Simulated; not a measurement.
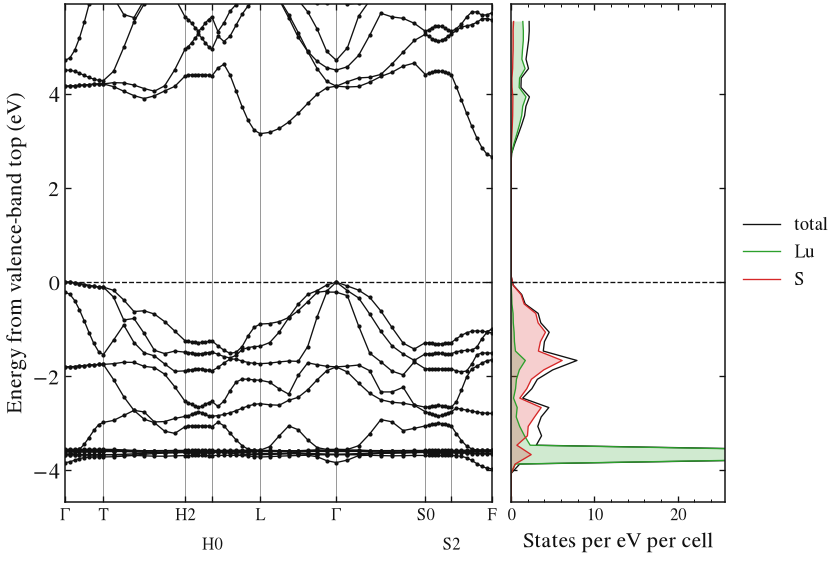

Band structure and density of states. Energies are counted from the top of the valence band. The path runs straight from each named point to the next. The partial curves are projected on Löwdin-orthogonalised atomic shells.

Q: What lattice type does the k path imply?

A: A rhombohedral lattice: the path Γ–T–H2–H0–L–Γ–S0–S2–F runs through the special points of its Brillouin zone.

System: NaLuS2, space group R-3m, 4 atoms in the cell.

```cif
data_structure
_symmetry_space_group_name_H-M 'P 1'
_symmetry_Int_Tables_number 1
_cell_length_a 6.9662
_cell_length_b 6.9662
_cell_length_c 6.9662
_cell_angle_alpha 32.301
_cell_angle_beta 32.301
_cell_angle_gamma 32.301
_cell_volume 85.81
loop_
_atom_site_label
_atom_site_type_symbol
_atom_site_fract_x
_atom_site_fract_y
_atom_site_fract_z
_atom_site_occupancy
Na1 Na 0.00000 0.00000 0.00000 1
Lu1 Lu 0.50000 0.50000 0.50000 1
S1 S 0.75872 0.75872 0.75872 1
S2 S 0.24128 0.24128 0.24128 1
```

Method: DFT, r2SCAN, PAW with the program's default frozen-core files, scalar-relativistic, no spin polarisation, 8×8×8 k mesh.

Q: Metal, semiconductor or insulator, and what is the gap?

A: The material is gapped. The gap along this path is 2.66 eV and indirect, from the valence-band top at Γ to the conduction-band bottom at F; the smallest direct gap is 3.66 eV, at F.

Q: How many bands meet at the valence-band top?

A: Two bands meet at the valence-band top at Γ: it is doubly degenerate (spin aside).

Q: How much do the top valence band and the lowest conduction band disperse along the path?

A: The top valence band spans 1.5 eV and the lowest conduction band 2.0 eV.

Spin-orbit coupling is left out, which matters for Lu.

Run time: the run behind this (4 atoms in its input) took 73 s of wall time on one thread (processor not recorded). The command was `dft run input.yaml --threads 1 --pin off --max-ram 4096MiB --backend cpu --events-out ev --progress --plain --runs-dir out`. The program was a development build.
